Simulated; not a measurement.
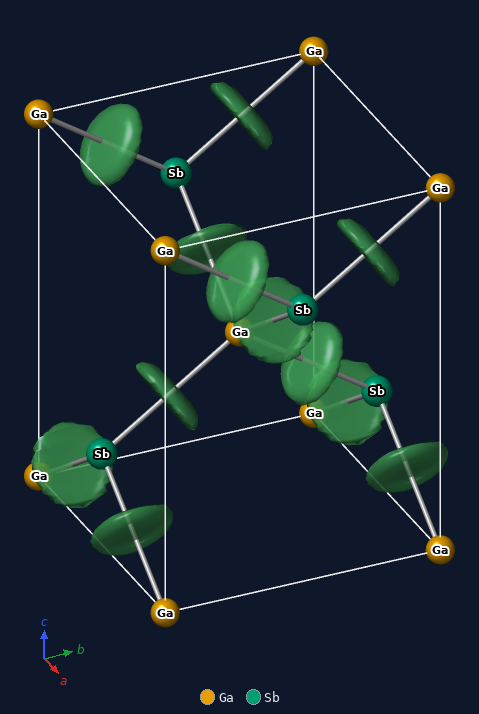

*GaSb. Isosurface of the electron localisation function at 0.65 (green), seen at an oblique angle. Core shells and regions of very low density are left out. Sticks mark near contacts.*

Space group I-4m2; computed pressure about −3 GPa in this cell.

Computed with DFT PBE, scalar-relativistic, plane waves, PAW.

Core electrons are frozen (PAW), and the valence fields are smoothed inside the atomic spheres.

**Describe the localisation domains.**

At this value the surface marks out eight regions between bonded Ga–Sb atoms (shared pairs), counted in one cell of 4 atoms. Any copies at cell faces, edges or corners count once.

Values along some short contacts:
Ga–Sb (2.76 Å): the ELF peaks at about 0.70 between the atoms.

Time and hardware: the PBE single point behind this (2 atoms in its input) took 20 s (wall time) on one thread of Intel Xeon 6975P-C (Granite Rapids), with a peak memory of 0.58 GiB. The host was shared, so the time is rough. The program was a development build.
